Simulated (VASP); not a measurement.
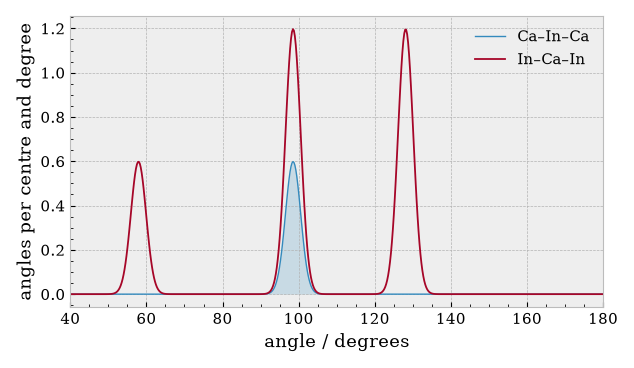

Bond-angle distributions computed from the structure of CaIn2; each angle is a Gaussian of σ = 2.0°. Bonds counted: Ca–In up to 3.62 Å. Structure used: a cell listed in the Materials Project, as set up for an electronic-structure calculation.

### Give the groups of angles for each curve.

Ca–In–Ca: 99° (3 per centre)
In–Ca–In: 58° (3 per centre); 99° (6 per centre); 128° (6 per centre)

The structure has space group P6_3/mmc (No. 194); other forms of this composition would give other results.

Cost: the PBE single point behind this (6 atoms in its input) took 1.8 min on one MPI rank of Intel Xeon Platinum 8488C (Sapphire Rapids). Launch command: `mpirun -np 1 vasp_std > vasp.out`. The host was shared, so the time is rough.
